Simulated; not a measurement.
# Run report: CuNi, single-point calculation

CuNi (R-3m, 2 atoms in the cell), computed with DFT, PBEsol, plane waves, PAW, no spin polarisation.

The structure derives from a Materials Project entry.

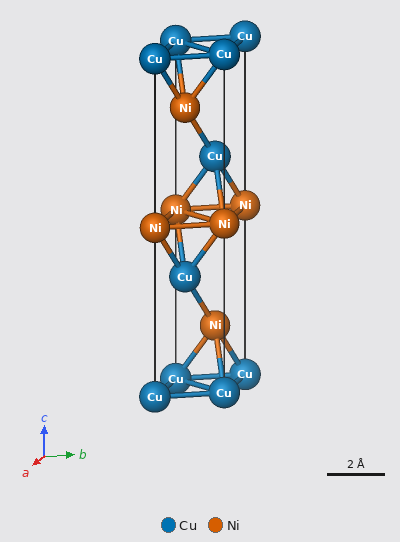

Fig. 1: The structure (ball-and-stick view of the cell 3 times as large as that of the calculation, set on its symmetry axes, seen slightly off an axis).

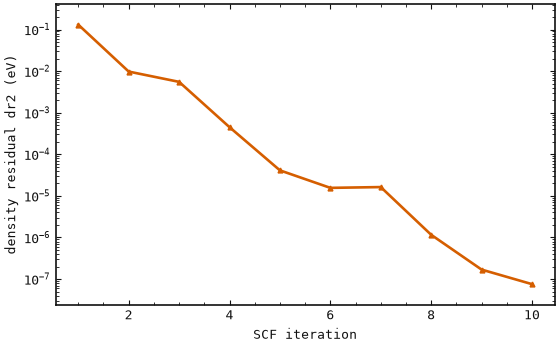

Fig. 2: Convergence of the self-consistent field: density residual dr2 against the SCF iteration. The residual falls almost steadily, with no more than small rises.

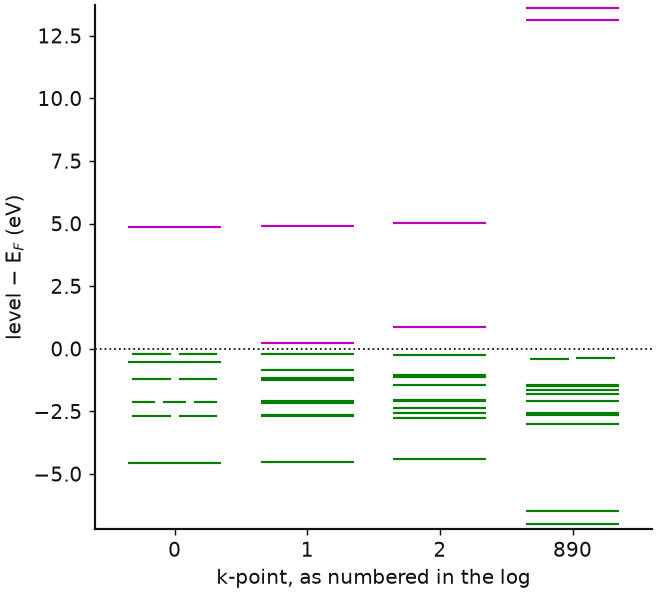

Fig. 3: Kohn–Sham levels near the Fermi level (dotted) at the few k-points that the log prints; levels within 0.02 eV of each other stand side by side. The system is metallic on the full mesh.

These pictures come from the run below.

Input file
```yaml
crystal:
  lattice:
    - [1.2642188034, 0.7298970664, 4.1608729453]
    - [-1.2642188034, 0.7298970664, 4.1608729453]
    - [0.0, -1.4597941329, 4.1608729453]
  atoms:
    - { symbol: Cu, position: [0.0, 0.0, 0.0] }
    - { symbol: Ni, position: [0.5, 0.5, 0.5] }
basis:
  ecutwfc: 420
kpoints:
  mp_grid: { grid: [21, 21, 21] }
hamiltonian:
  xc: pbesol
scf:
  occupations: { method: gaussian, width: 0.1 }
  mixing: { algorithm: broyden, beta: 0.2 }
output:
  forces: true
  eigenvalues: true
  stress: true
```

Launched with:
```bash
dft run input.yaml --threads 1 --pin off --max-ram 1331MiB --backend cpu --events-out ev --progress --plain --runs-dir out
```

Log
```
basis.fft_grid_basis auto: the FFT boxes are laid along the combinations [[1, 0, -1], [0, 1, -1], [0, 0, 1]] of the cell's own vectors, 2.528, 2.528 and 4.410 Å long. The dense box has 18×18×30 points. Along the cell's own vectors, as sized, it would have 30×30×30, 2.78 times as many. Of the 12 symmetry operations that the crystal satisfies within crystal.symmetry.tolerance (time reversal apart; of a slab, those that keep its plane) the dense box along the cell's own vectors carries 12, and the one as laid loses 8 of those. basis.fft_grid_basis: typed keeps the cell's own vectors: state it where this run's energies or levels are differenced outside the engine with another run's, or held beside a run that keeps those vectors.
Engine: dft, aarch64-unknown-linux-gnu
Pseudopotentials: kind: paw
Pseudopotential: Cu, paw, valence charge 19, recommended cutoff 420 eV (normal), Cu.paw
Pseudopotential: Ni, paw, valence charge 18, recommended cutoff 420 eV (normal), Ni.paw
Functional definition: PBEsol
  exchange = pbesol_x
  correlation = pbesol_c
Crystal: 2 atoms, lattice volume = 23.037 Å³
Basis set: ecut = 420 eV, 463 PW (Γ), FFT grids on a1−a3, a2−a3, a3, exchange–correlation on 36×36×60 points (8 copies of the dense FFT grid, shifted against one another)
Bands: 23, of which v1, the nominal top of the filled ones, is band 19 counted from 1 (18 counted from 0)
Symmetry: 12 space group operations
Space group: R-3m (ITA 166), of the structure as read, at distance tolerance 2.8e-5 Å
k-points: 891 of 9261
Non-local potential: Cu, projectors of the file, l = 0: 3, l = 1: 2, l = 2: 3, l = 3: 1
Non-local potential: Ni, projectors of the file, l = 0: 3, l = 1: 2, l = 2: 3, l = 3: 1
PAW form: soft (Blöchl's): semilocal exchange-correlation on the pseudo side does not see the compensation charge
PAW frozen core: Cu, regenerated for the run's functional, and the local potential with it (the file was generated under x = pbe(κ = 0.804, μ = 0.2195149727645171), c = pbe(β = 0.06672455060314922))
PAW frozen core: Ni, regenerated for the run's functional, and the local potential with it (the file was generated under x = pbe(κ = 0.804, μ = 0.2195149727645171), c = pbe(β = 0.06672455060314922))
PAW one-centre angular grid: Cu, 590 points (default); XC on 64 Gauss nodes
PAW one-centre angular grid: Ni, 590 points (default); XC on 64 Gauss nodes
Initial density: superposition of atomic densities (neutral atoms: chi_scale 0, normalization atom), corrected by the library's trained network
Initial wavefunctions: pseudopotential atomic-orbital guess
Functional: x = pbesol(κ = 0.804, μ = 0.12345679012345678), c = pbesol(β = 0.046)
SCF iter   1: F=—  HF=-12393.687379 eV  |F-HF|=—  |Δ(HF+E_count)|=         —  Δρ=3.02e-2  dr2=1.31e-1  ethr=1.77e-3  ⟨swp⟩=5.1  Hψ=75422  notcnv=0
preconditioner: auto → none  [metal: Δε(μ)=0.001 eV  Ē_g=10.244 eV  σ=0.100 eV  W_gap=0.00  n_scr=8 (ndim 8)  ℏωp=35.5 eV  f_vac=0.000  D(μ)=1.89/eV (n_scr^D=28)  sad-step TF]
SCF iter   2: F=—  HF=-12393.671897 eV  |F-HF|=—  |Δ(HF+E_count)|=   1.55e-2  Δρ=9.15e-3  dr2=9.76e-3  ethr=3.55e-4  ⟨swp⟩=2.0  Hψ=31075  notcnv=0  defer=290  κ⁻¹=1.0e0(r=1)
SCF iter   3: F=—  HF=-12393.669988 eV  |F-HF|=—  |Δ(HF+E_count)|=   1.91e-3  Δρ=4.96e-3  dr2=5.52e-3  ethr=2.64e-5  ⟨swp⟩=2.0  Hψ=26107  notcnv=0  defer=290  κ⁻¹=1.0e-1(r=2)
SCF iter   4: F=—  HF=-12393.669384 eV  |F-HF|=—  |Δ(HF+E_count)|=   6.04e-4  Δρ=2.04e-3  dr2=4.49e-4  ethr=1.49e-5  ⟨swp⟩=1.0  Hψ=20202  notcnv=0  defer=290  κ⁻¹=2.3e-3(r=3)
SCF iter   5: F=—  HF=-12393.669167 eV  |F-HF|=—  |Δ(HF+E_count)|=   2.17e-4  Δρ=6.58e-4  dr2=4.11e-5  ethr=1.21e-6  ⟨swp⟩=2.0  Hψ=32350  notcnv=0  defer=290  κ⁻¹=3.7e-6(r=4)
SCF iter   6: F=—  HF=-12393.669222 eV  |F-HF|=—  |Δ(HF+E_count)|=   5.59e-5  Δρ=3.17e-4  dr2=1.56e-5  ethr=1.11e-7  ⟨swp⟩=2.0  Hψ=36087  notcnv=0  defer=290  κ⁻¹=5.9e-8(r=5)
SCF iter   7: F=—  HF=-12393.669234 eV  |F-HF|=—  |Δ(HF+E_count)|=   1.12e-5  Δρ=3.18e-4  dr2=1.63e-5  ethr=4.21e-8  ⟨swp⟩=2.0  Hψ=28780  notcnv=0  defer=290  κ⁻¹=4.3e-8(r=6)
SCF iter   8: F=—  HF=-12393.669232 eV  |F-HF|=—  |Δ(HF+E_count)|=   2.06e-6  Δρ=9.75e-5  dr2=1.16e-6  ethr=4.21e-8  ⟨swp⟩=2.3  Hψ=33516  notcnv=0  defer=290  κ⁻¹=2.1e-8(r=7)
SCF iter   9: F=—  HF=-12393.669233 eV  |F-HF|=—  |Δ(HF+E_count)|=   1.33e-6  Δρ=3.17e-5  dr2=1.69e-7  ethr=3.12e-9  ⟨swp⟩=2.1  Hψ=25439  notcnv=0  defer=290  κ⁻¹=5.4e-10(r=8)
SCF iter  10: F=-12393.669233 eV  HF=-12393.669233 eV  |F-HF|=2.37e-8  |Δ(HF+E_count)|=   2.69e-7  Δρ=2.50e-5  dr2=7.55e-8  ethr=2.70e-10  ⟨swp⟩=5.2  Hψ=75907  notcnv=0
SCF 1 converged in 10 iterations: F = -12393.669233 eV  dr2 = 7.55e-8
  greatest PAW one-centre occupation: 1.001 electrons in one spin orbital (limit 2), on the Ni atom at site 1 (counted from 0), in its partial waves of l = 1
SCF converged after 10 iterations
Stability not checked: this state was not tested for a lower state beside it, because the mixer in use, unlike msr1, does not test its closes by its own steps (another_mixer; see scf.mixing.algorithm and scf.lower_state_search)
Free energy (F): -12393.669233 eV
Harris-Foulkes:  -12393.669233 eV  (|F-HF|=2.37e-8)
Internal energy: -12393.659762 eV  (E = F + TS)
E sigma→0 (E₀):  -12393.664498 eV
Entropy (-TS):   -0.009471 eV (-4.735 meV/atom)
Fermi energy:    16.646132 eV
--- Per-component energies (eV) ---
  E_band       = -656.698695
  E_kinetic    = 582.376135
  E_local      = -7542.385431  (includes V_loc(G=0)·N_el)
  E_nonlocal   = 1029.324529
  E_hartree    = 3236.409320
  E_xc         = -172.934295
  E_vxc        = -223.960318  (∫ρ·V_xc dr)
  E_paw        = -3222.308716  (= ΣΔE_a)
  E_vpaw       = -974.887276  (= ΣTr[D̂ρ^β])
  E_aug_tail   = 0.000704  (compensation charges beyond the density's cutoff)
  E_ewald      = -6304.545499
  E_core_change = 0.403491  (= ΣΔE_core)
  E_smearing   = -0.009471  (= −TS)
  E_closure    = 0.000000  (closes the sum)
  Σ components = -12393.669233   (vs F -12393.669233, Δ=0.00e0)
--- Forces (eV/Å), atoms counted from 1 ---
  atom   1  Cu     0.00000000    -0.00000000     0.00000000
  atom   2  Ni     0.00000000     0.00000000     0.00000000
  max |Σ_I F_I| component: 2.63e-31 eV/Å
--- Stress (GPa, compression-positive) ---
      -11.731211       0.000000      -0.000000
        0.000000     -11.731211      -0.000000
       -0.000000      -0.000000     -11.654200
  P = ⅓ Tr σ = -11.7055 GPa (-117.055 kbar)
--- Band table (eV; the first three rows and the last of 891) ---
  k-point 0: bands = ["-95.3456", "-85.7854", "-52.8742", "-52.8136", "-52.8136", "-46.3180", "-46.3180", "-46.1926", "7.7017", "12.0685", "13.9771", "13.9771", "14.5220", "14.5220", "14.5313", "15.4528", "15.4528", "16.1112", "16.4500", "16.4500", "21.5285", "38.3961", "39.7738"]
  k-point 1: bands = ["-95.3454", "-85.7850", "-52.8740", "-52.8157", "-52.8141", "-46.3212", "-46.3188", "-46.1922", "7.7799", "12.1146", "13.9557", "14.0037", "14.4645", "14.5293", "14.5493", "15.3939", "15.4721", "15.8196", "16.4401", "16.8789", "21.5601", "37.7612", "39.2472"]
  k-point 2: bands = ["-95.3447", "-85.7838", "-52.8732", "-52.8218", "-52.8157", "-46.3305", "-46.3211", "-46.1911", "8.0127", "12.2479", "13.8942", "14.0816", "14.3007", "14.5481", "14.5984", "15.2155", "15.5318", "15.5886", "16.4112", "17.5195", "21.6639", "35.8464", "38.4498"]
  k-point 890: bands = ["-95.3454", "-85.7850", "-52.8733", "-52.8157", "-52.8141", "-46.3212", "-46.3188", "-46.1933", "9.6672", "10.1862", "13.6420", "14.0199", "14.0803", "14.5558", "14.8474", "15.0061", "15.1554", "15.2058", "16.2455", "16.2613", "29.7817", "30.2424", "37.9907"]
```

Key numbers

- outcome: converged
- space group (tolerance 0.01 Å): R-3m (166)
- electrons treated: 37
- free energy: −12393.6692 eV
- Fermi energy: 16.646 eV
- gap on the k-point mesh: none (metallic)
- pressure: −11.71 GPa
- largest force (length of the vector): under 0.001 eV/Å
- hardware: 1 thread of an Arm (aarch64) CPU, shared host
- wall time: 36 s
- peak memory: 0.63 GiB

Notes

Settings chosen away from the usual ones: hamiltonian.xc set to pbesol (from pbe); scf.mixing.algorithm set to broyden; scf.mixing.beta set to 0.2. The run has no spin polarisation, so a magnetic state may lie lower. The cell is under a tension of 11.7 GPa at this level, so it is not at its equilibrium volume.
